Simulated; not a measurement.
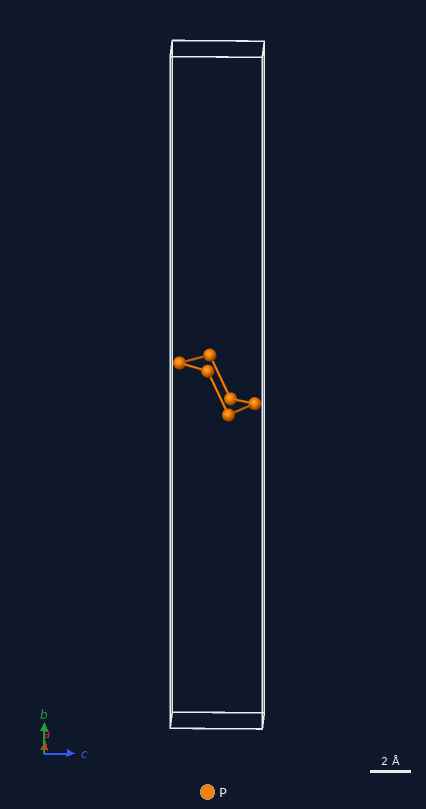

We look at a ball-and-stick model of the crystal from the side at a slight tilt. The lines enclose the simulation cell; boundary atoms appear with their images.

P, a = 3.29 Å, b = 34.86 Å, c = 4.64 Å, α = 90.00°, β = 90.00°, γ = 90.00°.

Setup: DFT r2SCAN, scalar-relativistic, plane waves, PAW; 500 eV cutoff, k-points on an 8×1×6 grid, Gaussian smearing of 0.05 eV, no spin polarisation.

> Is it conducting or gapped at this level?

A semiconductor at this level, with a gap of 0.45 eV on the k-mesh (the true edges may lie between mesh points, so the gap can be somewhat smaller).

It goes back to a structure listed in the Materials Project. The cell was then strained or its atoms displaced on purpose. It was the input of a calculation with the program.

At this level of theory the cell isn't at rest (force components up to 3.5 eV/Å), so its distances can differ from those at equilibrium, the more so the softer the solid.

Run time: the r2SCAN single point behind this (4 atoms in its input) took 24 s (wall time) on 2 threads of Arm Neoverse V2, with a peak memory of 1.4 GiB. The host was shared, and the program was a development build.
